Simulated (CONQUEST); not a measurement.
## SrGaSnH: molecular dynamics (part 4 of 4)

Continued. System: SrGaSnH (P3m1, 8 atoms in the cell). Method: Kohn-Sham DFT of a periodic cell, PBEint, PseudoDojo NC PBEsol, no spin polarisation (CONQUEST 1.3); 4×3×2 k-mesh, fermi-dirac of 0.1 eV. The structure derives from an entry of the Crystallography Open Database.

Geometry of the input (Å; fractional positions):
```
4.4829  0.0000  0.0000
0.0000  5.1912  0.0000
0.0000  0.0000  7.7646
Sn 0.0000  0.4521  0.6667
Sn 0.5000  0.4521  0.1667
Sr 0.0000  0.0000  0.0000
Sr 0.5000  0.0000  0.5000
Ga 0.0000  0.6006  0.3333
Ga 0.5000  0.6006  0.8333
H  0.0000  0.9366  0.3333
H  0.5000  0.9366  0.8333
```

Trajectory as extended XYZ, continued:
```
8
Lattice="4.4829 0.0000 0.0000 0.0000 5.1912 0.0000 0.0000 0.0000 7.7646" Properties=species:S:1:pos:R:3:forces:R:3 step=1 time_fs=0.5 energy=-10325.53962 temperature=585.3 pressure_GPa=2.30
Sn    4.4824    2.3463    5.1768   -0.0063   0.0227  -0.0394
Sn    2.2415    2.3489    1.2951   -0.0062   0.0390  -0.0816
Sr    4.4826    5.1900    0.0001   -0.0150   0.3513  -0.0064
Sr    2.2406    5.1908    3.8834   -0.0055   0.3474  -0.0343
Ga    0.0027    3.1188    2.5863   -0.0365  -0.4859   0.1464
Ga    2.2411    3.1169    6.4685   -0.0043  -0.4527   0.1167
H     4.4778    4.8419    2.5969    0.0114   0.1887  -0.0318
H     2.2367    4.8626    6.4538    0.0092   0.0646   0.0336
8
Lattice="4.4829 0.0000 0.0000 0.0000 5.1912 0.0000 0.0000 0.0000 7.7646" Properties=species:S:1:pos:R:3:forces:R:3 step=2 time_fs=1.0 energy=-10325.53192 temperature=567.2 pressure_GPa=2.34
Sn    4.4819    2.3457    5.1773   -0.0062   0.0073  -0.0237
Sn    2.2415    2.3508    1.2962    0.0105   0.0333  -0.1405
Sr    4.4824    5.1888    0.0002   -0.0205   0.3624  -0.0296
Sr    2.2398    5.1905    3.8844   -0.0038   0.3503  -0.0362
Ga    0.0054    3.1197    2.5845   -0.0563  -0.5916   0.1481
Ga    2.2407    3.1160    6.4666   -0.0072  -0.4566   0.1445
H     4.4728    4.8224    2.6055    0.0233   0.3269  -0.0584
H     2.2320    4.8632    6.4373    0.0194   0.0540   0.0799
8
Lattice="4.4829 0.0000 0.0000 0.0000 5.1912 0.0000 0.0000 0.0000 7.7646" Properties=species:S:1:pos:R:3:forces:R:3 step=3 time_fs=1.5 energy=-10325.52042 temperature=546.0 pressure_GPa=2.39
Sn    4.4814    2.3451    5.1777   -0.0049   0.0115  -0.1139
Sn    2.2415    2.3527    1.2972    0.0325   0.0327  -0.0978
Sr    4.4821    5.1877    0.0002   -0.0232   0.3607  -0.0409
Sr    2.2390    5.1901    3.8855   -0.0028   0.3621  -0.0429
Ga    0.0081    3.1206    2.5826   -0.0714  -0.7504   0.2131
Ga    2.2403    3.1151    6.4646   -0.0095  -0.4208   0.1062
H     4.4678    4.8038    2.6138    0.0361   0.4762  -0.0823
H     2.2274    4.8640    6.4212    0.0284   0.0429   0.1235
8
Lattice="4.4829 0.0000 0.0000 0.0000 5.1912 0.0000 0.0000 0.0000 7.7646" Properties=species:S:1:pos:R:3:forces:R:3 step=4 time_fs=2.0 energy=-10325.50588 temperature=522.4 pressure_GPa=2.41
Sn    4.4809    2.3445    5.1781   -0.0082  -0.0183  -0.1238
Sn    2.2415    2.3546    1.2982    0.0368   0.0104  -0.1175
Sr    4.4819    5.1866    0.0003   -0.0299   0.3664  -0.0542
Sr    2.2382    5.1898    3.8865   -0.0042   0.3687  -0.0615
Ga    0.0107    3.1215    2.5808   -0.0932  -0.8440   0.2432
Ga    2.2399    3.1141    6.4627   -0.0137  -0.4201   0.0963
H     4.4630    4.7865    2.6219    0.0426   0.6217  -0.0930
H     2.2229    4.8649    6.4054    0.0353   0.0296   0.1609
8
Lattice="4.4829 0.0000 0.0000 0.0000 5.1912 0.0000 0.0000 0.0000 7.7646" Properties=species:S:1:pos:R:3:forces:R:3 step=5 time_fs=2.5 energy=-10325.48923 temperature=497.3 pressure_GPa=2.45
Sn    4.4804    2.3439    5.1785   -0.0086  -0.0283  -0.1511
Sn    2.2416    2.3564    1.2992    0.0519   0.0036  -0.1322
Sr    4.4816    5.1854    0.0004   -0.0340   0.3690  -0.0696
Sr    2.2374    5.1894    3.8876   -0.0057   0.3758  -0.0712
Ga    0.0133    3.1223    2.5790   -0.1121  -0.9727   0.2733
Ga    2.2395    3.1132    6.4608   -0.0157  -0.4078   0.0918
H     4.4584    4.7709    2.6296    0.0476   0.7576  -0.0994
H     2.2185    4.8658    6.3903    0.0425   0.0140   0.1987
8
Lattice="4.4829 0.0000 0.0000 0.0000 5.1912 0.0000 0.0000 0.0000 7.7646" Properties=species:S:1:pos:R:3:forces:R:3 step=6 time_fs=3.0 energy=-10325.47146 temperature=471.8 pressure_GPa=2.49
Sn    4.4799    2.3433    5.1789   -0.0079  -0.0370  -0.1904
Sn    2.2416    2.3583    1.3002    0.0653  -0.0053  -0.1287
Sr    4.4813    5.1843    0.0005   -0.0377   0.3705  -0.0825
Sr    2.2367    5.1891    3.8886   -0.0066   0.3836  -0.0850
Ga    0.0159    3.1231    2.5772   -0.1298  -1.0942   0.3093
Ga    2.2391    3.1122    6.4590   -0.0197  -0.3922   0.0763
H     4.4539    4.7572    2.6371    0.0521   0.8777  -0.1056
H     2.2143    4.8667    6.3757    0.0490  -0.0001   0.2393
8
Lattice="4.4829 0.0000 0.0000 0.0000 5.1912 0.0000 0.0000 0.0000 7.7646" Properties=species:S:1:pos:R:3:forces:R:3 step=7 time_fs=3.5 energy=-10325.45346 temperature=446.8 pressure_GPa=2.54
Sn    4.4795    2.3427    5.1793   -0.0072  -0.0412  -0.1405
Sn    2.2416    2.3601    1.3012    0.0898   0.0018  -0.2224
Sr    4.4811    5.1833    0.0005   -0.0399   0.3779  -0.1106
Sr    2.2359    5.1888    3.8896   -0.0067   0.3839  -0.0758
Ga    0.0185    3.1238    2.5755   -0.1391  -1.1900   0.2652
Ga    2.2387    3.1113    6.4571   -0.0219  -0.3937   0.1358
H     4.4495    4.7457    2.6442    0.0550   0.9822  -0.1118
H     2.2102    4.8677    6.3618    0.0561  -0.0162   0.2868
8
Lattice="4.4829 0.0000 0.0000 0.0000 5.1912 0.0000 0.0000 0.0000 7.7646" Properties=species:S:1:pos:R:3:forces:R:3 step=8 time_fs=4.0 energy=-10325.43641 temperature=423.2 pressure_GPa=2.56
Sn    4.4790    2.3421    5.1797   -0.0085  -0.0608  -0.1123
Sn    2.2416    2.3619    1.3021    0.0951  -0.0063  -0.2772
Sr    4.4808    5.1822    0.0006   -0.0450   0.3871  -0.1284
Sr    2.2351    5.1885    3.8906   -0.0072   0.3873  -0.0946
Ga    0.0210    3.1245    2.5738   -0.1639  -1.2421   0.2627
Ga    2.2384    3.1103    6.4553   -0.0233  -0.3985   0.1560
H     4.4454    4.7366    2.6511    0.0583   1.0729  -0.1159
H     2.2063    4.8686    6.3487    0.0607  -0.0314   0.3324
8
Lattice="4.4829 0.0000 0.0000 0.0000 5.1912 0.0000 0.0000 0.0000 7.7646" Properties=species:S:1:pos:R:3:forces:R:3 step=9 time_fs=4.5 energy=-10325.42104 temperature=401.9 pressure_GPa=2.61
Sn    4.4785    2.3415    5.1801   -0.0077  -0.0568  -0.1896
Sn    2.2417    2.3637    1.3031    0.1177  -0.0113  -0.2400
Sr    4.4806    5.1812    0.0007   -0.0462   0.3850  -0.1334
Sr    2.2344    5.1883    3.8916   -0.0065   0.3986  -0.1093
Ga    0.0235    3.1252    2.5721   -0.1831  -1.3419   0.3056
Ga    2.2380    3.1093    6.4535   -0.0243  -0.3704   0.1262
H     4.4413    4.7302    2.6575    0.0630   1.1371  -0.1222
H     2.2025    4.8694    6.3365    0.0650  -0.0442   0.3773
8
Lattice="4.4829 0.0000 0.0000 0.0000 5.1912 0.0000 0.0000 0.0000 7.7646" Properties=species:S:1:pos:R:3:forces:R:3 step=10 time_fs=5.0 energy=-10325.40838 temperature=383.9 pressure_GPa=2.60
Sn    4.4780    2.3409    5.1805   -0.0136  -0.0918  -0.1265
Sn    2.2417    2.3655    1.3040    0.0606  -0.0212  -0.2449
Sr    4.4803    5.1802    0.0007   -0.0516   0.3955  -0.1389
Sr    2.2336    5.1880    3.8926   -0.0095   0.4103  -0.1644
Ga    0.0260    3.1257    2.5704   -0.2347  -1.3240   0.3317
Ga    2.2376    3.1084    6.4517   -0.0407  -0.4291   0.0894
H     4.4375    4.7265    2.6637    0.0656   1.1751  -0.1248
H     2.1990    4.8701    6.3253    0.0671  -0.0606   0.4135
8
Lattice="4.4829 0.0000 0.0000 0.0000 5.1912 0.0000 0.0000 0.0000 7.7646" Properties=species:S:1:pos:R:3:forces:R:3 step=11 time_fs=5.5 energy=-10325.39883 temperature=369.4 pressure_GPa=2.64
Sn    4.4776    2.3403    5.1808   -0.0149  -0.0827  -0.1964
Sn    2.2417    2.3672    1.3050    0.1164  -0.0177  -0.2664
Sr    4.4801    5.1792    0.0008   -0.0545   0.4051  -0.1516
Sr    2.2329    5.1877    3.8935   -0.0087   0.4156  -0.1706
Ga    0.0285    3.1263    2.5688   -0.2441  -1.4182   0.3518
Ga    2.2372    3.1074    6.4499   -0.0306  -0.3571   0.1205
H     4.4339    4.7256    2.6695    0.0720   1.1836  -0.1321
H     2.1956    4.8706    6.3151    0.0708  -0.0684   0.4543
8
Lattice="4.4829 0.0000 0.0000 0.0000 5.1912 0.0000 0.0000 0.0000 7.7646" Properties=species:S:1:pos:R:3:forces:R:3 step=12 time_fs=6.0 energy=-10325.39290 temperature=358.7 pressure_GPa=2.64
Sn    4.4771    2.3398    5.1812   -0.0131  -0.0925  -0.1861
Sn    2.2418    2.3690    1.3059    0.1112  -0.0134  -0.2732
Sr    4.4798    5.1782    0.0008   -0.0552   0.4029  -0.1523
Sr    2.2321    5.1875    3.8945   -0.0091   0.4318  -0.1909
Ga    0.0309    3.1268    2.5672   -0.2685  -1.4165   0.3385
Ga    2.2369    3.1064    6.4481   -0.0445  -0.3856   0.1290
H     4.4305    4.7275    2.6750    0.0791   1.1561  -0.1405
H     2.1924    4.8710    6.3062    0.0729  -0.0816   0.4865
8
Lattice="4.4829 0.0000 0.0000 0.0000 5.1912 0.0000 0.0000 0.0000 7.7646" Properties=species:S:1:pos:R:3:forces:R:3 step=13 time_fs=6.5 energy=-10325.39023 temperature=351.7 pressure_GPa=2.65
Sn    4.4767    2.3392    5.1816   -0.0130  -0.0824  -0.2548
Sn    2.2418    2.3707    1.3068    0.1767  -0.0144  -0.3060
Sr    4.4796    5.1772    0.0009   -0.0551   0.3963  -0.1558
Sr    2.2314    5.1873    3.8954   -0.0076   0.4321  -0.1814
Ga    0.0333    3.1272    2.5656   -0.2804  -1.3446   0.3502
Ga    2.2365    3.1054    6.4464   -0.0379  -0.3222   0.1547
H     4.4272    4.7322    2.6800    0.0882   1.1027  -0.1525
H     2.1894    4.8712    6.2984    0.0754  -0.0863   0.5193
8
Lattice="4.4829 0.0000 0.0000 0.0000 5.1912 0.0000 0.0000 0.0000 7.7646" Properties=species:S:1:pos:R:3:forces:R:3 step=14 time_fs=7.0 energy=-10325.39057 temperature=347.8 pressure_GPa=2.64
Sn    4.4762    2.3386    5.1819   -0.0137  -0.0780  -0.2855
Sn    2.2418    2.3725    1.3077    0.1870  -0.0136  -0.2944
Sr    4.4794    5.1763    0.0009   -0.0568   0.3973  -0.1545
Sr    2.2307    5.1871    3.8964   -0.0080   0.4384  -0.1969
Ga    0.0357    3.1276    2.5640   -0.3063  -1.2875   0.3904
Ga    2.2361    3.1044    6.4446   -0.0408  -0.3097   0.1373
H     4.4242    4.7395    2.6847    0.0990   1.0254  -0.1639
H     2.1866    4.8712    6.2919    0.0766  -0.0919   0.5432
8
Lattice="4.4829 0.0000 0.0000 0.0000 5.1912 0.0000 0.0000 0.0000 7.7646" Properties=species:S:1:pos:R:3:forces:R:3 step=15 time_fs=7.5 energy=-10325.39301 temperature=346.4 pressure_GPa=2.62
Sn    4.4758    2.3380    5.1823   -0.0118  -0.0771  -0.2460
Sn    2.2419    2.3742    1.3086    0.2127  -0.0262  -0.3756
Sr    4.4791    5.1753    0.0009   -0.0585   0.4103  -0.1695
Sr    2.2299    5.1869    3.8973   -0.0063   0.4317  -0.1884
Ga    0.0380    3.1279    2.5624   -0.3273  -1.1497   0.3907
Ga    2.2358    3.1034    6.4429   -0.0421  -0.3304   0.1691
H     4.4215    4.7492    2.6890    0.1102   0.9330  -0.1760
H     2.1841    4.8709    6.2868    0.0790  -0.0970   0.5629
```

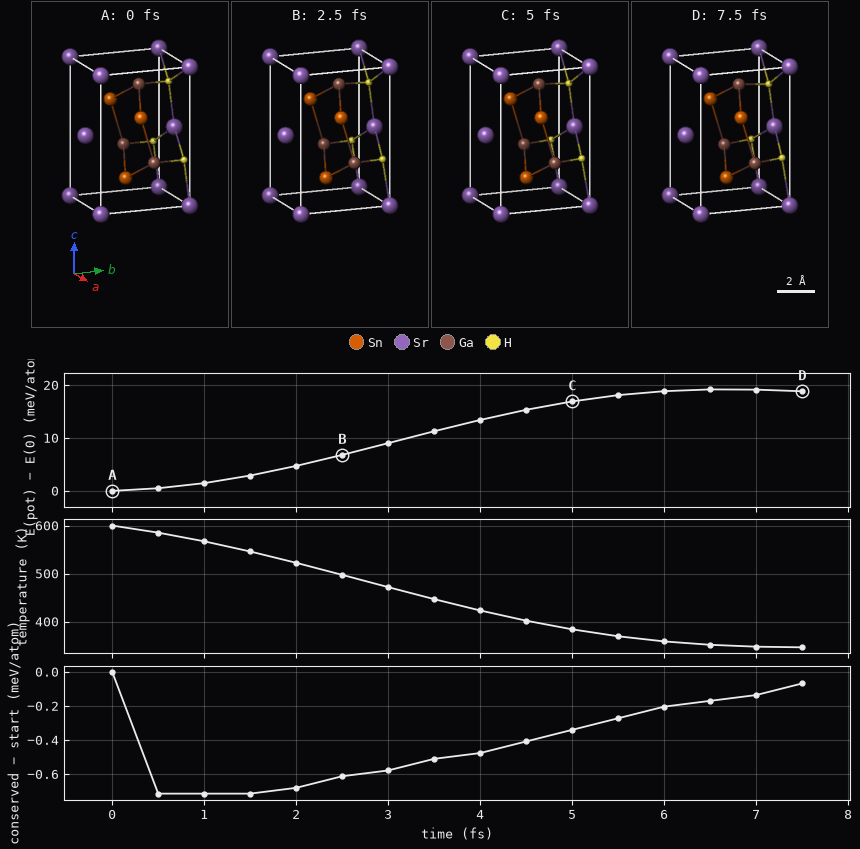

Figure 1. Frames of the molecular dynamics (ball-and-stick, simulation cell, seen slightly off an axis) above the curves, on which the letters mark them. The trajectory kept here has 16 frames over 7.5 fs. The temperature starts at 600 K, ranges from 346 to 600 K and averages 373 K over the second half. The potential energy ends 18.8 meV/atom above its first value. The conserved quantity stays within 0.71 meV/atom. With the common drift removed, the root-mean-square displacement is 0.09 Å, and H8 has moved furthest (0.18 Å).

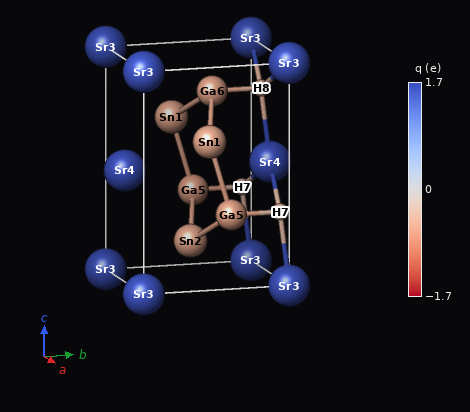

Figure 2. Mulliken charges, as the colour of each atom (ball-and-stick view of the cell of the calculation, seen slightly off an axis; atoms are numbered from 1 in the order of the input). By element: Sn −0.58 to −0.57, Sr +1.59 to +1.61, Ga −0.63 to −0.60 and H −0.45 to −0.38 e.

The PBEint dynamics run behind this needed 3.7 min on one thread of Intel Xeon Platinum 8488C (Sapphire Rapids). Launch command: `Conquest`. The host was shared, so the time is rough.
